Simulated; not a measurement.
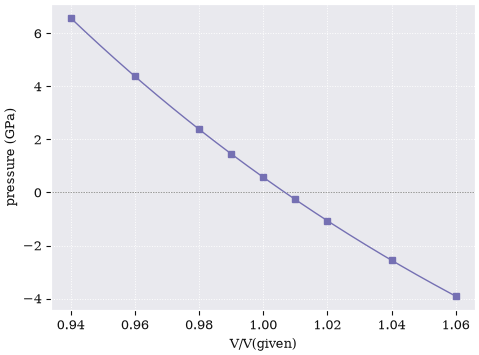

Calculation: periodic Kohn-Sham DFT of a crystal at fixed atoms, scaled to the stated factor times the given cell; pressure positive in compression. Level: LDA.

- method: frozen-core PAW
- relativity: scalar
- k mesh: 10×10×10
- occupations: Fermi–Dirac
- smearing width: 0.02 eV
- wave cutoff: 420 eV
- PAW set: soft_2

Cell as given: a = 3.585 Å, b = 3.585 Å, c = 3.585 Å, α = 60.00°, β = 60.00°, γ = 60.00°; 2 atoms.

Caption: Pressure against V/V(given) for BeSe, space group F-43m (No. 216).

V(given) is 16.29 Å³/atom.

The pressure falls from 6.6 GPa at V/V(given) 0.94 to −3.9 GPa at 1.06, and changes sign near 1.01. The volume at zero pressure from a fit of the pressures is 16.4 Å³/atom. The bulk modulus from that fit is 83.9 GPa.

Caveats: PAW files made with PBE.

Time and hardware: 9 timed runs behind this (inputs of 2 atoms) took 2.1 to 18 s of wall time each (median 2.5 s), on one thread of Intel Xeon Platinum 8488C (Sapphire Rapids). The hosts were shared with other jobs. The program was a development build.
